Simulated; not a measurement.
# Single-point calculation of Si$_{4}$C$_{4}$N (part 2 of 3)

The same run, continued: Si$_{4}$C$_{4}$N (slab, 9 atoms in the cell); DFT LDA, scalar-relativistic, plane waves, PAW, PAW set soft_1, spin-polarised; cutoff 420 eV, 9×6×1 k-mesh, Gaussian smearing of 0.05 eV, collinear spins. The structure derives from an entry of the Crystallography Open Database.

Geometry of the input (Å; fractional positions):
```
3.0563  0.0000  0.0000
0.0000  5.0163  0.0000
0.0000  0.0000  20.4250
Si 0.0000  0.9954  0.1958
C  0.0000  0.6196  0.1958
Si 0.5000  0.4954  0.2390
C  0.5000  0.1196  0.2390
Si 0.5000  0.9933  0.3292
C  0.5000  0.6245  0.3295
Si 0.0000  0.4657  0.3562
C  0.0000  0.1236  0.3635
N  0.2500  0.3736  0.4433
```

**What the program printed, continued**
```
SCF iter   1: F=—  HF=-3780.841196 eV  |F-HF|=—  |Δ(HF+E_count)|=         —  Δρ=4.37e-2 (↑4.37e-2 ↓4.10e-2)  dr2=3.37e1  dr2_m=1.17e-1  M=2.889 μB ∫|m|=2.892 μB  β_m=0.30  ethr=3.10e-3  p=-0.000 e·Å  D=-1.47e-7 V/Å  ΔV_dip=0.00 eV  dr2_dipole=2.45e-3  V_vac-E_F(+/−)=8.38/8.38 eV  ⟨swp⟩=10.3  Hψ=12275  notcnv=0  defer=28
efield: sawtooth ramp at fractional position 0.7996 (placed from the atoms, in the widest stretch of the axis that holds none; the zero of the levels goes with the place), width 0.0400; the density the first Hamiltonian is built on has a dipole p = -0.000 e·Å; the dipole correction subtracts the counter field D = -1.47e-7 V/Å, which shifts the + side's vacuum level by +0.00 eV against the − side's; the planar-averaged density in the ramp window peaks in size at 8.7e-7 e/Å³
preconditioner: auto → LDOS  [metal: Δε(μ)=0.027 eV  Ē_g=11.912 eV  σ=0.050 eV  W_gap=0.30  n_scr=30 (ndim 8)  ℏωp=12.8 eV  f_vac=0.595  D(μ)=3.28/eV (n_scr^D=14)]
spin=Collinear: LDOS preconditioning applied to the charge; magnetization (m = ρ↑ − ρ↓) channel mixes plain (no charge-response kernel on spin).
SCF iter   2: F=—  HF=-3773.957056 eV  |F-HF|=—  |Δ(HF+E_count)|=    6.88e0  Δρ=2.40e-2 (↑2.40e-2 ↓2.11e-2)  dr2=8.86e0  dr2_m=2.32e-1  M=2.402 μB ∫|m|=2.473 μB  β_m=0.30  ethr=3.10e-3  p=-0.184 e·Å  D=-1.06e-1 V/Å  ΔV_dip=2.17 eV  dr2_dipole=3.52e-1  V_vac-E_F(+/−)=7.97/5.80 eV  ⟨swp⟩=5.2  Hψ=4767  notcnv=0  defer=272  κ⁻¹=1.0e0(r=1)
SCF iter   3: F=—  HF=-3772.673454 eV  |F-HF|=—  |Δ(HF+E_count)|=    1.28e0  Δρ=2.05e-2 (↑2.05e-2 ↓1.36e-2)  dr2=5.54e0  dr2_m=3.70e-1  M=1.896 μB ∫|m|=2.227 μB  β_m=0.30  ethr=3.10e-3  p=-0.242 e·Å  D=-1.40e-1 V/Å  ΔV_dip=2.86 eV  dr2_dipole=1.46e0  V_vac-E_F(+/−)=7.58/4.72 eV  ⟨swp⟩=3.9  Hψ=3323  notcnv=0  defer=267  κ⁻¹=2.1e-2(r=2)
SCF iter   4: F=—  HF=-3772.811109 eV  |F-HF|=—  |Δ(HF+E_count)|=   1.38e-1  Δρ=1.95e-2 (↑1.95e-2 ↓1.30e-2)  dr2=5.88e0  dr2_m=3.03e-1  M=1.670 μB ∫|m|=2.103 μB  β_m=0.30  ethr=3.10e-3  p=-0.251 e·Å  D=-1.45e-1 V/Å  ΔV_dip=2.97 eV  dr2_dipole=1.67e0  V_vac-E_F(+/−)=7.64/4.68 eV  ⟨swp⟩=2.0  Hψ=2147  notcnv=0  defer=224  κ⁻¹=1.5e-3(r=3)
SCF iter   5: F=—  HF=-3772.737351 eV  |F-HF|=—  |Δ(HF+E_count)|=   7.38e-2  Δρ=1.97e-2 (↑1.97e-2 ↓1.54e-2)  dr2=2.26e0  dr2_m=3.72e-1  M=1.314 μB ∫|m|=1.841 μB  β_m=0.30  ethr=3.10e-3  p=-0.219 e·Å  D=-1.27e-1 V/Å  ΔV_dip=2.59 eV  dr2_dipole=2.91e-1  V_vac-E_F(+/−)=7.47/4.89 eV  ⟨swp⟩=1.8  Hψ=1533  notcnv=0  defer=224  κ⁻¹=1.3e-3(r=4)
SCF iter   6: F=—  HF=-3772.551625 eV  |F-HF|=—  |Δ(HF+E_count)|=   1.86e-1  Δρ=1.22e-2 (↑1.06e-2 ↓1.22e-2)  dr2=3.63e-1  dr2_m=2.69e-1  M=1.086 μB ∫|m|=1.739 μB  β_m=0.30  ethr=3.10e-3  p=-0.164 e·Å  D=-9.45e-2 V/Å  ΔV_dip=1.93 eV  dr2_dipole=1.64e-2  V_vac-E_F(+/−)=7.35/5.42 eV  ⟨swp⟩=3.5  Hψ=2592  notcnv=0  defer=236  κ⁻¹=1.2e-3(r=5)
SCF iter   7: F=—  HF=-3772.593498 eV  |F-HF|=—  |Δ(HF+E_count)|=   4.19e-2  Δρ=9.28e-3 (↑5.91e-3 ↓9.28e-3)  dr2=1.93e-1  dr2_m=1.56e-1  M=1.040 μB ∫|m|=1.697 μB  β_m=0.30  ethr=9.82e-4  p=-0.163 e·Å  D=-9.41e-2 V/Å  ΔV_dip=1.92 eV  dr2_dipole=4.14e-2  V_vac-E_F(+/−)=7.28/5.36 eV  ⟨swp⟩=2.4  Hψ=2490  notcnv=0  defer=247  κ⁻¹=6.0e-4(r=6)
SCF iter   8: F=—  HF=-3772.648852 eV  |F-HF|=—  |Δ(HF+E_count)|=   5.54e-2  Δρ=7.58e-3 (↑4.71e-3 ↓7.58e-3)  dr2=2.12e-1  dr2_m=1.00e-1  M=1.004 μB ∫|m|=1.640 μB  β_m=0.30  ethr=5.22e-4  p=-0.149 e·Å  D=-8.61e-2 V/Å  ΔV_dip=1.76 eV  dr2_dipole=6.18e-2  V_vac-E_F(+/−)=7.20/5.44 eV  ⟨swp⟩=1.5  Hψ=1438  notcnv=0  defer=249  κ⁻¹=3.5e-4(r=7)
SCF iter   9: F=—  HF=-3772.671455 eV  |F-HF|=—  |Δ(HF+E_count)|=   2.26e-2  Δρ=5.59e-3 (↑3.81e-3 ↓5.59e-3)  dr2=1.00e-1  dr2_m=6.02e-2  M=1.003 μB ∫|m|=1.602 μB  β_m=0.30  ethr=5.22e-4  p=-0.146 e·Å  D=-8.45e-2 V/Å  ΔV_dip=1.73 eV  dr2_dipole=3.54e-2  V_vac-E_F(+/−)=7.14/5.41 eV  ⟨swp⟩=1.6  Hψ=1566  notcnv=0  defer=250  κ⁻¹=1.9e-5(r=8)
SCF iter  10: F=—  HF=-3772.683367 eV  |F-HF|=—  |Δ(HF+E_count)|=   1.19e-2  Δρ=4.27e-3 (↑2.90e-3 ↓4.27e-3)  dr2=4.78e-2  dr2_m=3.59e-2  M=1.003 μB ∫|m|=1.572 μB  β_m=1.20  ethr=2.71e-4  p=-0.151 e·Å  D=-8.72e-2 V/Å  ΔV_dip=1.78 eV  dr2_dipole=1.78e-2  V_vac-E_F(+/−)=7.16/5.38 eV  ⟨swp⟩=2.1  Hψ=1921  notcnv=0  defer=248
Mixer restart at iter 10: flushing history
spin-set hold released at iteration 10 (site moments contracting): the magnetisation degrees of freedom join the quasi-Newton model from the next iteration; the mixer history was flushed
SCF iter  11: F=—  HF=-3772.701421 eV  |F-HF|=—  |Δ(HF+E_count)|=   1.81e-2  Δρ=1.22e-3 (↑9.20e-4 ↓1.22e-3)  dr2=2.96e-2  dr2_m=1.64e-3  M=1.000 μB ∫|m|=1.486 μB  β_m=0.34  ethr=1.29e-4  p=-0.157 e·Å  D=-9.09e-2 V/Å  ΔV_dip=1.86 eV  dr2_dipole=1.07e-2  V_vac-E_F(+/−)=7.22/5.36 eV  ⟨swp⟩=2.1  Hψ=2821  notcnv=0  defer=248
density mixer auto → msr1: a metal under ldos (density of states about μ 0.65 of a free-electron gas's, 30 screened modes)
SCF iter  12: F=—  HF=-3772.702689 eV  |F-HF|=—  |Δ(HF+E_count)|=   1.27e-3  Δρ=1.07e-3 (↑1.07e-3 ↓5.13e-4)  dr2=9.25e-3  dr2_m=1.36e-3  M=1.000 μB ∫|m|=1.448 μB  β_m=0.67  ethr=8.00e-5  p=-0.165 e·Å  D=-9.52e-2 V/Å  ΔV_dip=1.94 eV  dr2_dipole=3.23e-3  V_vac-E_F(+/−)=7.27/5.32 eV  ⟨swp⟩=1.7  Hψ=1604  notcnv=0  defer=247
SCF iter  13: F=—  HF=-3772.708201 eV  |F-HF|=—  |Δ(HF+E_count)|=   5.51e-3  Δρ=3.71e-4 (↑2.14e-4 ↓3.71e-4)  dr2=2.72e-4  dr2_m=2.32e-4  M=1.000 μB ∫|m|=1.419 μB  β_m=0.77  ethr=2.50e-5  p=-0.173 e·Å  D=-9.98e-2 V/Å  ΔV_dip=2.04 eV  dr2_dipole=2.59e-6  V_vac-E_F(+/−)=7.31/5.27 eV  ⟨swp⟩=2.4  Hψ=2467  notcnv=0  defer=247
SCF iter  14: F=—  HF=-3772.708503 eV  |F-HF|=—  |Δ(HF+E_count)|=   3.03e-4  Δρ=2.81e-4 (↑2.81e-4 ↓6.49e-5)  dr2=3.19e-4  dr2_m=7.51e-5  M=1.000 μB ∫|m|=1.404 μB  β_m=0.77  ethr=7.35e-7  p=-0.173 e·Å  D=-1.00e-1 V/Å  ΔV_dip=2.04 eV  dr2_dipole=3.87e-6  V_vac-E_F(+/−)=7.32/5.27 eV  ⟨swp⟩=3.0  Hψ=3076  notcnv=0  defer=242
SCF iter  15: F=—  HF=-3772.708555 eV  |F-HF|=—  |Δ(HF+E_count)|=   5.17e-5  Δρ=9.80e-5 (↑4.96e-5 ↓9.80e-5)  dr2=4.06e-5  dr2_m=1.10e-5  M=1.000 μB ∫|m|=1.393 μB  β_m=0.71  ethr=7.35e-7  p=-0.174 e·Å  D=-1.00e-1 V/Å  ΔV_dip=2.05 eV  dr2_dipole=1.60e-8  V_vac-E_F(+/−)=7.32/5.27 eV  ⟨swp⟩=2.4  Hψ=2391  notcnv=0  defer=242
SCF iter  16: F=—  HF=-3772.708633 eV  |F-HF|=—  |Δ(HF+E_count)|=   7.79e-5  Δρ=3.74e-5 (↑3.74e-5 ↓3.02e-5)  dr2=2.21e-6  dr2_m=3.00e-6  M=1.000 μB ∫|m|=1.390 μB  β_m=0.76  ethr=1.10e-7  p=-0.173 e·Å  D=-1.00e-1 V/Å  ΔV_dip=2.05 eV  dr2_dipole=2.17e-7  V_vac-E_F(+/−)=7.32/5.27 eV  ⟨swp⟩=2.4  Hψ=2510  notcnv=0  defer=243
SCF iter  17: F=—  HF=-3772.708637 eV  |F-HF|=—  |Δ(HF+E_count)|=   4.17e-6  Δρ=1.49e-5 (↑1.39e-5 ↓1.49e-5)  dr2=8.52e-7  dr2_m=4.88e-7  M=1.000 μB ∫|m|=1.389 μB  β_m=0.79  ethr=5.98e-9  p=-0.173 e·Å  D=-1.00e-1 V/Å  ΔV_dip=2.05 eV  dr2_dipole=1.24e-9  V_vac-E_F(+/−)=7.32/5.27 eV  ⟨swp⟩=3.1  Hψ=3185  notcnv=0  defer=243
SCF iter  18: F=—  HF=-3772.708638 eV  |F-HF|=—  |Δ(HF+E_count)|=   6.16e-7  Δρ=7.68e-6 (↑4.31e-6 ↓7.68e-6)  dr2=4.87e-7  dr2_m=6.14e-8  M=1.000 μB ∫|m|=1.388 μB  β_m=0.70  ethr=2.30e-9  p=-0.173 e·Å  D=-1.00e-1 V/Å  ΔV_dip=2.05 eV  dr2_dipole=2.89e-10  V_vac-E_F(+/−)=7.32/5.27 eV  ⟨swp⟩=2.2  Hψ=2548  notcnv=0  defer=243
SCF iter  19: F=—  HF=-3772.708638 eV  |F-HF|=—  |Δ(HF+E_count)|=   7.23e-9  Δρ=2.46e-6 (↑2.46e-6 ↓1.88e-6)  dr2=9.15e-9  dr2_m=1.29e-8  M=1.000 μB ∫|m|=1.388 μB  β_m=0.80  ethr=2.70e-10  p=-0.173 e·Å  D=-1.00e-1 V/Å  ΔV_dip=2.05 eV  dr2_dipole=8.72e-10  V_vac-E_F(+/−)=7.32/5.27 eV  ⟨swp⟩=19.0  Hψ=13143  notcnv=0
SCF iter  20: F=—  HF=-3772.708638 eV  |F-HF|=—  |Δ(HF+E_count)|=   2.48e-8  Δρ=1.22e-6 (↑9.74e-7 ↓1.22e-6)  dr2=4.43e-9  dr2_m=2.99e-9  M=1.000 μB ∫|m|=1.388 μB  β_m=0.81  ethr=2.47e-11  p=-0.173 e·Å  D=-1.00e-1 V/Å  ΔV_dip=2.05 eV  dr2_dipole=4.40e-11  V_vac-E_F(+/−)=7.32/5.27 eV  ⟨swp⟩=4.8  Hψ=5376  notcnv=0
iter 21 did not close the SCF: its close was put off for the exchange–correlation potential of the local minority spin (scf_convergence_deferred on its scf_iter line)
SCF iter  21: F=-3772.708638 eV  HF=-3772.708638 eV  |F-HF|=2.91e-10  |Δ(HF+E_count)|=   4.68e-9  Δρ=5.82e-7 (↑5.82e-7 ↓5.23e-7)  dr2=7.60e-10  dr2_m=8.00e-10  M=1.000 μB ∫|m|=1.388 μB  β_m=0.91  ethr=1.20e-11  p=-0.173 e·Å  D=-1.00e-1 V/Å  ΔV_dip=2.05 eV  dr2_dipole=6.31e-12  V_vac-E_F(+/−)=7.32/5.27 eV  ⟨swp⟩=4.1  Hψ=4274  notcnv=0
iter 22 met the thresholds in force, and the SCF goes on: an eigenvalue changes by 1.04 meV, over its tolerance of 1.00 meV (output.eigenvalues, Limitations)
SCF iter  22: F=-3772.708638 eV  HF=-3772.708638 eV  |F-HF|=3.50e-10  |Δ(HF+E_count)|=   3.07e-9  Δρ=2.74e-7 (↑2.74e-7 ↓2.11e-7)  dr2=5.71e-10  dr2_m=1.18e-10  M=1.000 μB ∫|m|=1.388 μB  β_m=0.82  ethr=2.05e-12  p=-0.173 e·Å  D=-1.00e-1 V/Å  ΔV_dip=2.05 eV  dr2_dipole=5.75e-13  V_vac-E_F(+/−)=7.32/5.27 eV  ⟨swp⟩=1.2  Hψ=5298  notcnv=0
SCF iter  23: F=-3772.708638 eV  HF=-3772.708638 eV  |F-HF|=6.37e-11  |Δ(HF+E_count)|=  1.08e-10  Δρ=1.34e-7 (↑8.68e-8 ↓1.34e-7)  dr2=1.20e-10  dr2_m=2.49e-11  M=1.000 μB ∫|m|=1.388 μB  ethr=1.54e-12  p=-0.173 e·Å  D=-1.00e-1 V/Å  ΔV_dip=2.05 eV  dr2_dipole=1.59e-12  V_vac-E_F(+/−)=7.32/5.27 eV  ⟨swp⟩=1.2  Hψ=4122  notcnv=0
SCF 1 converged in 23 iterations: F = -3772.708638 eV  dr2 = 1.20e-10
  greatest PAW one-centre occupation: 0.846 electrons in one spin orbital (limit 2), on the N atom at site 8 (counted from 0), in its partial waves of l = 0
```

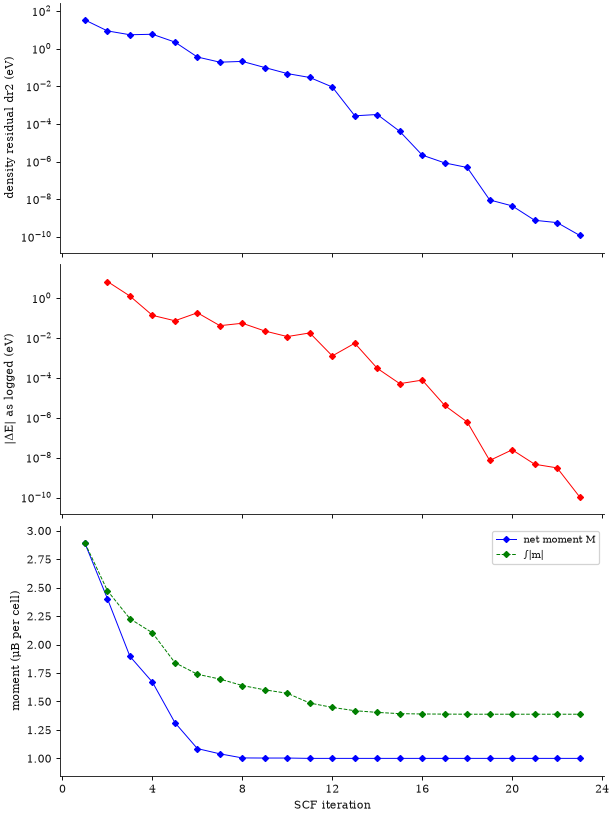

Convergence of the self-consistent field: density residual dr2, size of the energy change and magnetic moment against the SCF iteration. The residual falls almost steadily, with no more than small rises. The net moment goes from 2.9 to 1.0 μB per cell.

```
SCF converged after 23 iterations
an eigenvalue changed by more than its tolerance at an iteration that met the thresholds in force, so the SCF went on 1 time: the last check found none over its tolerance
Magnetization: 1.0003 μB (19.0002 up, 17.9998 down)
Absolute magnetization: 1.3890 μB (∫|ρ↑−ρ↓|, with the PAW one-centre terms)
Spin contamination: 0.0626 ħ² per cell (⟨S²⟩ above its minimum at these occupations)
Per-site moments (μB) at R_I (Å): [(0.0038306570620527925, 0.7719231606960638), (-0.009068511008284394, 0.7719231606960638), (0.001970727479665739, 0.7719231606960638), (-0.00827756868727334, 0.7719231606960638), (0.0020894049368647594, 0.743991673239543), (0.030188291576035257, 0.7457654070503827), (-0.002827644834946396, 0.7105630282513888), (-0.06813853644279626, 0.7105630282513888), (0.8363839534548618, 0.8210971973563135)]
Free energy (F): -3772.708638 eV
Harris-Foulkes:  -3772.708638 eV  (|F-HF|=6.37e-11)
Internal energy: -3772.708604 eV  (E = F + TS)
E sigma→0 (E₀):  -3772.708621 eV
Entropy (-TS):   -0.000034 eV (-0.004 meV/atom)
Fermi energy:    -1.772099 eV
Dipole field:    D = -0.100200 V/Å  (p = -0.173401 e·Å, saw-weighted, corrected)
Work function:   Φ+ = 7.3177 eV   Φ− = 5.2711 eV
Levels:          The Fermi level and band energies are counted from a zero that moves with the ramp; work functions are not
--- Per-component energies (eV) ---
  E_band       = -291.655951
  E_kinetic    = 642.036949
  E_local      = -14279.451001  (includes V_loc(G=0)·N_el)
  E_nonlocal   = 229.927787
  E_hartree    = 6838.485108
  E_xc         = -469.897137
  E_vxc        = -498.542239  (∫ρ·V_xc dr)
  E_paw        = -2426.737467  (= ΣΔE_a)
  E_vpaw       = -61.357662  (= ΣTr[D̂ρ^β])
  E_aug_tail   = 0.000885  (compensation charges beyond the density's cutoff)
  E_efield     = 0.008687  (sawtooth field / dipole correction)
  E_vefield    = -1.241628  (∫n·V_field dr)
  E_ewald      = 5692.248886
  E_core_change = 0.668697  (= ΣΔE_core)
  E_smearing   = -0.000034  (= −TS)
  E_closure    = -0.000000  (closes the sum)
  Σ components = -3772.708638   (vs F -3772.708638, Δ=0.00e0)
```

Cost: the LDA single point behind this (9 atoms in its input) needed 86 s of wall time on one thread of Intel Xeon Platinum 8488C (Sapphire Rapids), with a peak memory of 0.73 GiB. The command was `dft run input.yaml --threads 1 --pin off --max-ram 3072MiB --backend cpu --events-out ev --progress --plain --runs-dir out`. The host was shared, so the time is rough. The program was a development build.
